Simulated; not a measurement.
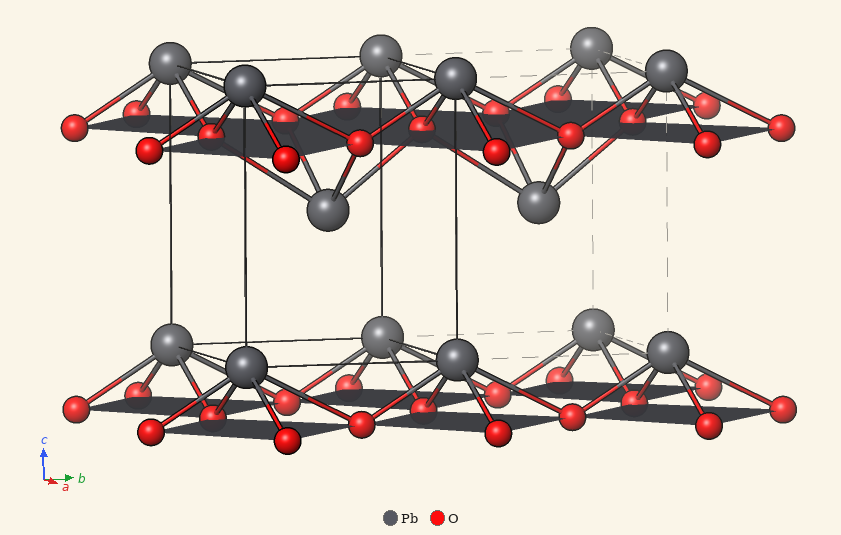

The image is a polyhedral drawing of a crystal, viewed slightly off an axis. 1×2×1 cells are drawn; the solid outline is the unit cell. Some neighbours outside the box are added.

PbO, a = 3.99 Å, b = 4.05 Å, c = 5.09 Å, α = 90.27°, β = 90.99°, γ = 91.13°.

The calculation used DFT PBEsol, scalar-relativistic, plane waves, PAW, with a 420 eV plane-wave basis, 8×8×6 k-mesh, Gaussian smearing of 0.02 eV, no spin polarisation.

Question: Is the electronic structure metallic or gapped?

Answer: A semiconductor at this level, with a gap of 0.91 eV on the k-mesh (the true edges may lie between mesh points, so the gap can be somewhat smaller).

Question: Which way would the volume go on relaxing?

Answer: The computed pressure is -1.8 GPa (stretched: it would shrink). The stress isn't hydrostatic: its largest component is 3.9 GPa in size.

It goes back to a measured structure from the Crystallography Open Database. The cell was then strained or its atoms displaced on purpose. A calculation with the program used it as input.

At this level of theory the cell isn't at rest (force components up to 1.7 eV/Å), so its distances can differ from those at equilibrium, the more so the softer the solid.

Run time: the PBEsol single point behind this (4 atoms in its input) took 17 s of wall time on one thread (processor not recorded). The program was a development build.
